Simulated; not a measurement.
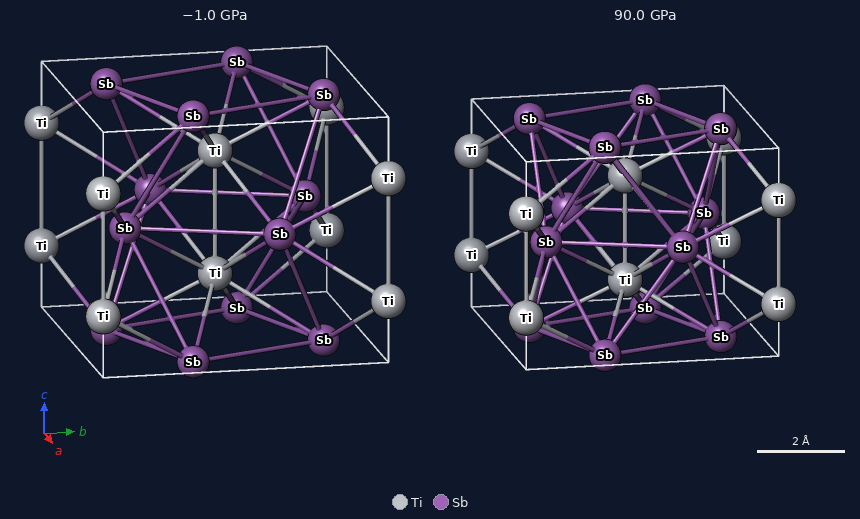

A crystal of TiSb2 (set up in I4/mcm), relaxed (cell and atoms) at several target pressures. The picture shows the first and the last member. Style: ball-and-stick. Shown: the conventional cell (2 times the calculation's cell), slightly off an axis. Lengths and directions refer to the drawn axes.

Computed with an electronic-structure code: DFT r2SCAN, scalar-relativistic, plane waves, PAW. (plane-wave cutoff 500 eV; k-point mesh 8 × 8 × 8 at −1.0 to 12.0, 10 × 10 × 10 at 25.0 to 90.0 GPa; occupations gaussian; smearing width 0.1 eV; no spin polarisation; cell and atoms relaxed; force threshold 0.008 eV/Å)

```tsv
pressure (GPa)	volume (Å³/atom)	a (Å)	c (Å)
−1.0	21.924	6.715	5.834
0.0	21.686	6.696	5.805
1.0	21.460	6.674	5.781
4.0	20.846	6.620	5.707
12.0	19.574	6.501	5.558
25.0	18.121	6.352	5.389
50.0	?	?	?
90.0	14.541	5.944	4.939
```

**One row is withheld. What does the calculation give there?**

Murnaghan's form V = V₀(1 + B′P/B₀)^(−1/B′), with V₀ = 21.686 Å³ from the row at zero pressure, fits the other rows with B₀ = 96.4 GPa and B′ = 3.79 (largest miss 0.020 Å³). At 50.0 GPa it gives 21.686 × (1 + 3.79 × 50.0/96.4)^(−1/3.79) = 16.278 Å³ per atom. The calculation gives 16.306 Å³/atom (a = 6.155 Å, c = 5.166 Å). The estimate is 0.028 Å³/atom too low. From the first member to the last: Sb–Sb 3.463 → 2.946 Å, Sb–Sb 3.558 → 3.077 Å, Ti–Ti 2.917 → 2.470 Å.

The whole series:

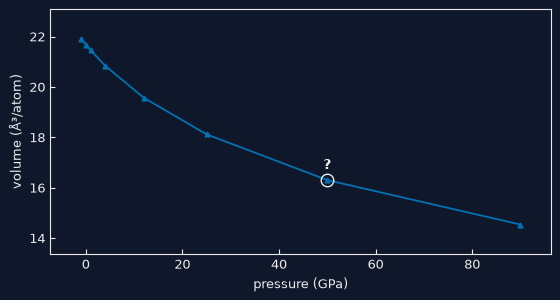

Whether another phase lies lower wasn't checked.

Cost: 8 of the runs behind this (inputs of 6 atoms) took 90 s to 3.2 min of wall time each (median 1.7 min), on one thread of Intel Xeon 6975P-C (Granite Rapids). Among them: r2SCAN cell relaxation, 1.7 min. Launch command: `dft run input.yaml --threads 1 --pin off --max-ram 2560MiB --backend cpu --events-out ev --progress --plain --runs-dir out`. The hosts were shared, so the times are rough. The program was a development build.
